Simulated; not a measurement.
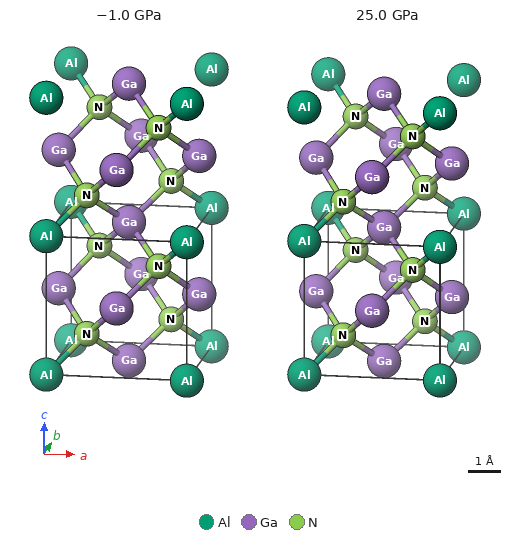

Solid AlGa3N4 (set up in P-43m), relaxed (cell and atoms) at several target pressures. The picture shows the first and the last member. Style: ball-and-stick. Shown: the cell of the calculation, repeated 1 × 1 × 2 with one cell outlined, slightly off an axis.

Computed with an electronic-structure code: DFT r2SCAN, scalar-relativistic, plane waves, PAW. Settings: plane-wave cutoff 500 eV; k-point mesh 6 × 6 × 6; occupations gaussian; smearing width 0.02 eV; no spin polarisation; cell and atoms relaxed; force threshold 0.008 eV/Å.

| pressure (GPa) | volume (Å³/atom) | a (Å) | band gap (eV) |
| --- | --- | --- | --- |
| −1.0 | 11.186 | 4.473 | 2.78 |
| 0.0 | 11.129 | 4.465 | 2.82 |
| 1.0 | 11.075 | 4.458 | 2.85 |
| 4.0 | ? | ? | ? |
| 12.0 | 10.546 | 4.386 | 3.21 |
| 25.0 | 10.059 | 4.317 | 3.57 |

> One row is withheld. What does the calculation give there?

Murnaghan's form V = V₀(1 + B′P/B₀)^(−1/B′), with V₀ = 11.129 Å³ from the row at zero pressure, fits the other rows with B₀ = 199 GPa and B′ = 4.14 (largest miss 0.001 Å³). At 4.0 GPa it gives 11.129 × (1 + 4.14 × 4.0/199)^(−1/4.14) = 10.916 Å³ per atom. The calculation gives 10.917 Å³/atom (a = 4.437 Å). The estimate is 0.001 Å³/atom too low. For the gap a parabola through the rows −1.0, 0.0, 1.0 gives 2.88 eV, and the calculation 2.96 eV (semilocal gaps, lower than measured ones as a rule). From the first member to the last: Ga–N 1.951 → 1.884 Å, Al–N 1.895 → 1.828 Å.

The whole series:

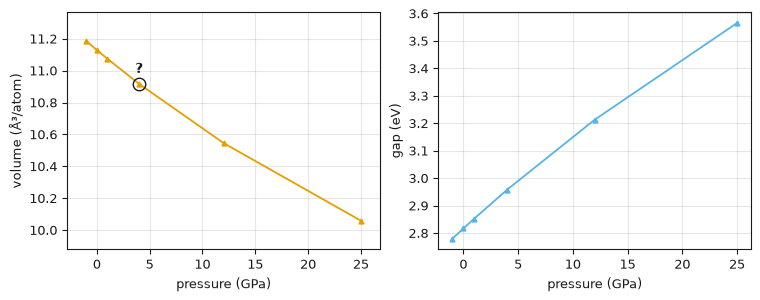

Whether another phase lies lower wasn't checked.

Timing: 6 of the runs behind this (inputs of 8 atoms) took 17 to 68 s of wall time each (median 28 s), on 2 threads of Intel Xeon at 2.5 GHz (Skylake/Cascade Lake) or virtual AMD Turin (Zen 5). For example: r2SCAN cell relaxation, 68 s. Launch command: `dft run input.yaml --threads 2 --pin off --max-ram 5120MiB --backend cpu --events-out ev --progress --plain --runs-dir out`. The hosts were shared with other jobs. The program was a development build.
